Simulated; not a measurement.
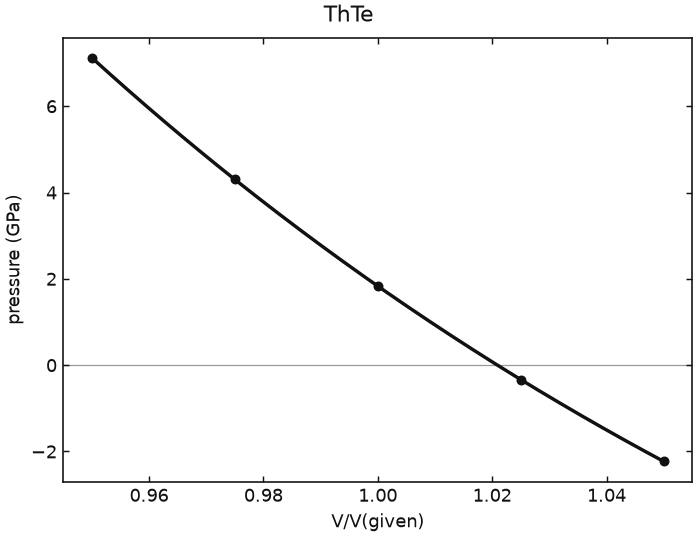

The figure shows the pressure against V/V(given) for ThTe, space group Pm-3m (No. 221).

The given structure:
```cif
data_structure
_symmetry_space_group_name_H-M 'P 1'
_symmetry_Int_Tables_number 1
_cell_length_a 3.8270
_cell_length_b 3.8270
_cell_length_c 3.8270
_cell_angle_alpha 90.000
_cell_angle_beta 90.000
_cell_angle_gamma 90.000
_cell_volume 56.05
loop_
_atom_site_label
_atom_site_type_symbol
_atom_site_fract_x
_atom_site_fract_y
_atom_site_fract_z
_atom_site_occupancy
Th1 Th 0.00000 0.00000 0.00000 1
Te1 Te 0.50000 0.50000 0.50000 1
```

Method: periodic Kohn-Sham DFT of a crystal at fixed atoms, scaled to the stated factor times the given cell; pressure positive in compression. Level: PBE, no spin-orbit coupling.

- method: frozen-core PAW
- relativity: scalar
- k mesh: 9×9×9
- occupations: Fermi–Dirac
- smearing width: 0.05 eV
- wave cutoff: 420 eV
- PAW set: soft_2

V(given) is 28.02 Å³/atom.

### How does the pressure vary with V/V(given)?

It falls from 7.122 GPa at V/V(given) 0.950 to −2.232 GPa at 1.050, and changes sign near 1.021.

### What does the calculation give for the volume at zero pressure from a fit of the pressures?

28.6 Å³/atom.

Caveats: no spin-orbit coupling on heavy atoms.

The computed values:

```json
{"V/V(given)": "0.950", "pressure (GPa)": "7.122"}
{"V/V(given)": "0.975", "pressure (GPa)": "4.302"}
{"V/V(given)": "1.000", "pressure (GPa)": "1.831"}
{"V/V(given)": "1.025", "pressure (GPa)": "-0.335"}
{"V/V(given)": "1.050", "pressure (GPa)": "-2.232"}
```

Timing: 5 timed runs behind this (inputs of 2 atoms) needed 3.5 to 13 s of wall time each (median 4.8 s), on one thread of Intel Xeon Platinum 8488C (Sapphire Rapids), where recorded. Some hosts were shared, so the times are rough. The program was a development build.
